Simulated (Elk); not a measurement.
## Energy of MgS along an even scaling of the cell

System: MgS (2 atoms in the cell).
Method: Kohn-Sham DFT of a periodic cell, LDA, APW+lo converged, no spin polarisation (Elk 11.2.3 (patched build)).

The 7 runs differ only in the geometry, by an even scaling of the cell at fixed fractional positions. The structure derives from an entry of the Crystallography Open Database.

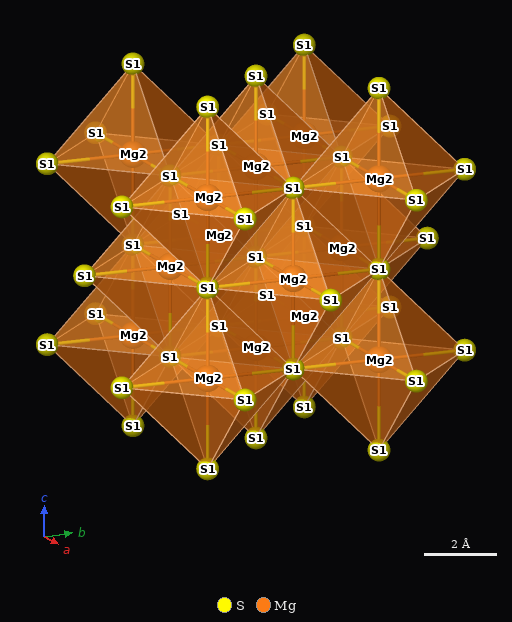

Figure 1. The structure of run 4 (polyhedral view of the cell 4 times as large as that of the calculation, set on its symmetry axes, seen slightly off an axis; polyhedra are completed across the faces of the cell; atoms are numbered from 1 in the order of the input). An atom can appear more than once, as a periodic image.

## Input (elk.in) of run 4
```
tasks
  0

xctype
  3

rgkmax
  10.0

gmaxvr
  20.0

lmaxapw
  10

lmaxo
  8

nrmtscf
  1.5

nxlo
  2

lorbcnd
  .true.

nempty
  8

epspot
  1e-06

epsengy
  1e-05

maxscl
  120

stype
  3

swidth
  0.001837466

tforce
  .true.

sppath
  './'

avec
  0.00000000000 4.91640597213 4.91640597213
  4.91640597213 0.00000000000 4.91640597213
  4.91640597213 4.91640597213 0.00000000000

atoms
  2
  'S.in'
  1
  0.5000000000 0.5000000000 0.5000000000   0.000 0.000 0.000
  'Mg.in'
  1
  0.0000000000 0.0000000000 0.0000000000   0.000 0.000 0.000

ngridk
  9 9 9
```

## Species file S.in of run 4
```
 'S'                                        : spsymb
 'sulphur'                                  : spname
  -16.0000                                  : spzn
   58450.91931                              : spmass
  0.500000E-06    2.2000    35.5775    400    : rminsp, rmt, rmaxsp, nrmt
   7                                        : nstsp
   1   0   1   2.00000  T                   : nsp, lsp, ksp, occsp, spcore
   2   0   1   2.00000  T
   2   1   1   2.00000  T
   2   1   2   4.00000  T
   3   0   1   2.00000  F
   3   1   1   2.00000  F
   3   1   2   2.00000  F
   1                                        : apword
    0.1500   0  F                           : apwe0, apwdm, apwve
   0                                        : nlx
  4    : nlorb
   0   2                                    : lorbl, lorbord
    0.1500   0  F                           : lorbe0, lorbdm, lorbve
    0.1500   1  F
   1   2                                    : lorbl, lorbord
    0.1500   0  F                           : lorbe0, lorbdm, lorbve
    0.1500   1  F
   0   2                                    : lorbl, lorbord
    0.1500   0  F                           : lorbe0, lorbdm, lorbve
   -0.6346   0  T
   2   2
    0.3000   0  F
    0.3000   1  F
```

## Species file Mg.in of run 4
```
 'Mg'                                       : spsymb
 'magnesium'                                : spname
  -12.0000                                  : spzn
   44305.30466                              : spmass
  0.577350E-06    2.2000    43.7580    400    : rminsp, rmt, rmaxsp, nrmt
   5                                        : nstsp
   1   0   1   2.00000  T                   : nsp, lsp, ksp, occsp, spcore
   2   0   1   2.00000  F
   2   1   1   2.00000  F
   2   1   2   4.00000  F
   3   0   1   2.00000  F
   1                                        : apword
    0.1500   0  F                           : apwe0, apwdm, apwve
   0                                        : nlx
  5    : nlorb
   0   2                                    : lorbl, lorbord
    0.1500   0  F                           : lorbe0, lorbdm, lorbve
    0.1500   1  F
   1   2                                    : lorbl, lorbord
    0.1500   0  F                           : lorbe0, lorbdm, lorbve
    0.1500   1  F
   0   2                                    : lorbl, lorbord
    0.1500   0  F                           : lorbe0, lorbdm, lorbve
   -2.9139   0  T
   1   2                                    : lorbl, lorbord
    0.1500   0  F                           : lorbe0, lorbdm, lorbve
   -1.7134   0  T
   2   2
    0.3000   0  F
    0.3000   1  F
```

Command:
```bash
OMP_NUM_THREADS=2 elk
```

Run 2 has the same physical settings and fractional positions; its lattice vectors (Å) are:
```
   0.000000    2.566488    2.566488
   2.566488    0.000000    2.566488
   2.566488    2.566488    0.000000
```

## Results, with one run withheld

```csv
run,volume per atom (Å³),"free energy per atom, from the lowest run given (meV)",gap on the mesh (eV)
1,16.553,0.00,2.82
2,16.905,?,?
3,17.257,0.53,2.74
4,17.609,6.09,2.69
5,17.962,14.71,2.65
6,18.314,26.09,2.61
7,18.666,39.94,2.57
```

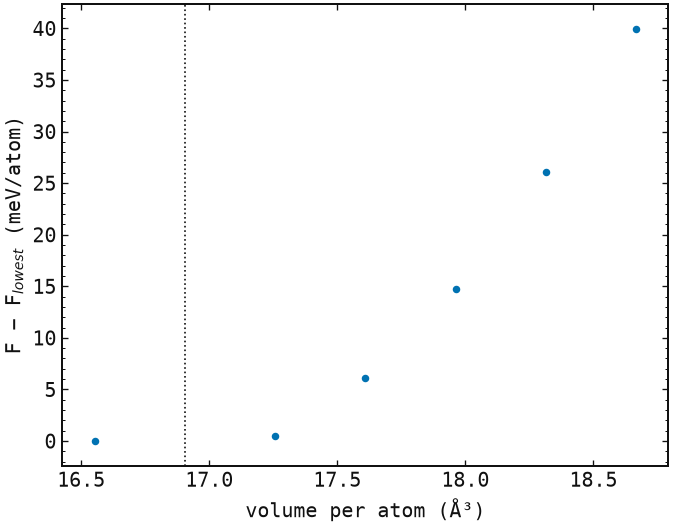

Figure 2. Free energy per atom of the runs given; the dotted line marks run 2.

What should run 2 give?

A cubic polynomial in V^(−2/3) (the Birch–Murnaghan form), fitted to the 6 runs given, misses them by at most 0.01 meV per atom. With x = V^(−2/3) − 0.14722 Å⁻², it reads F = 8.0966 − 4066.9 x + 4.2472e+05 x² + 49839 x³ (meV per atom). At run 2 it gives −1.62 meV per atom, and the run itself gives −1.63. The fit has its minimum at 16.874 Å³ per atom, where V d²F/dV² gives 83 GPa: the bulk modulus at this level, since symmetry fixes the shape and the positions. The gap on the mesh goes, without turning, from 2.82 eV in run 1 to 2.57 eV in run 7; run 2 has 2.78 eV. These are gaps of this functional on this mesh, which can miss the band edges; they aren't the measured gap.

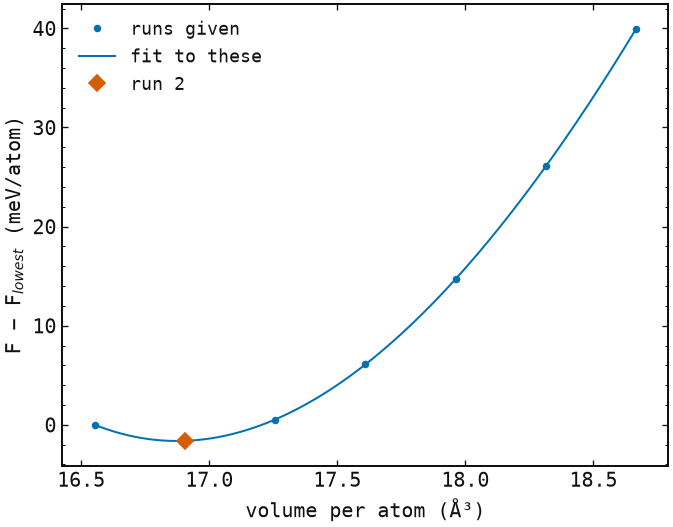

Figure 3. The fit and the withheld run.

## End of the output (run 2)
```
[...]



Charges :
 core                        :    12.00000000
 valence                     :    16.00000000
 interstitial                :    2.858103922
 muffin-tins (core leakage)
  species : 1 (S)
   atom 1                    :    14.64308979     (  0.7147664214E-04)
  species : 2 (Mg)
   atom 1                    :    10.49880629     ( -0.3406489100E-06)
 total in muffin-tins        :    25.14189608
 total calculated charge     :    27.99991080
 total charge                :    28.00000000
 error                       :   0.8920272210E-04

┌──────────────────────────────┐
│ Self-consistent loop stopped │
└──────────────────────────────┘

Wrote STATE.OUT

Forces :
 species :    1 (S)
  atom :    1
   Hellmann-Feynman          :    -0.00000000   -0.00000000    0.00000000
   IBS                       :     0.00000000    0.00000000   -0.00000000
   total force               :     0.00000000   -0.00000000   -0.00000000
   total magnitude           :     0.00000000
 species :    2 (Mg)
  atom :    1
   Hellmann-Feynman          :    -0.00000000    0.00000000    0.00000000
   IBS                       :     0.00000000   -0.00000000    0.00000000
   total force               :    -0.00000000    0.00000000    0.00000000
   total magnitude           :     0.00000000
```

Run times: 7 timed runs behind this (LDA equation of state; inputs of 2 atoms) needed 31 to 36 s of wall time each (median 32 s), on 2 threads of Arm Neoverse V2. The hosts were shared with other jobs, which can slow a run.
